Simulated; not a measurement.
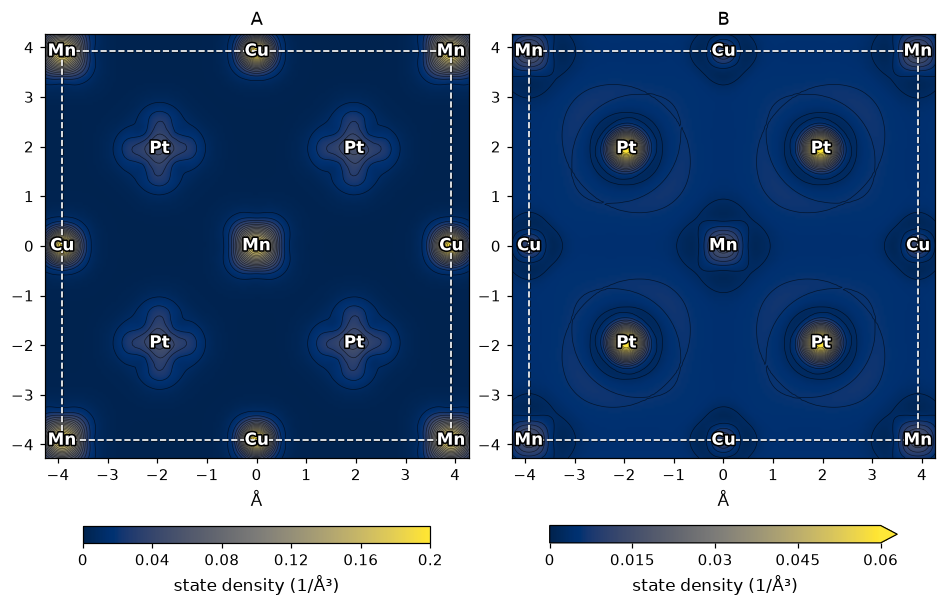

MnCuPt6: densities of the states in two energy windows, on the (010) plane of the conventional cell.

Space group Fm-3m; spin-polarised. Net moment 4.0 μB in the 8-atom cell of the calculation; other magnetic orders weren't tried. Spin-orbit coupling, left out here, splits and shifts the levels of such heavy elements, by tenths of an eV up to several eV. The cell comes from a database of computed structures, not from a measurement.

The calculation used DFT PBE, scalar-relativistic, plane waves, PAW.

In a PAW calculation such maps are meaningful between the atoms, not at the nuclei.

> Match the panels to the energy ranges (zero at the Fermi level): −9.5 to −6.3 eV and 0.0 to +1.2 eV.

Panel A: 0.0 to +1.2 eV, the empty states just over the Fermi level, mainly Pt 5d (70 %), Mn 3d (10 %) and Pt 6s (10 %).
Panel B: −9.5 to −6.3 eV, the lower third of the occupied valence band, mainly Pt 6s (60 %) and Pt 5d (25 %).
The characters are Löwdin shares on a minimal set of atomic orbitals.

The run took 54 s on 2 threads of Arm Neoverse N1, with other jobs on the host, peak memory 0.72 GiB.
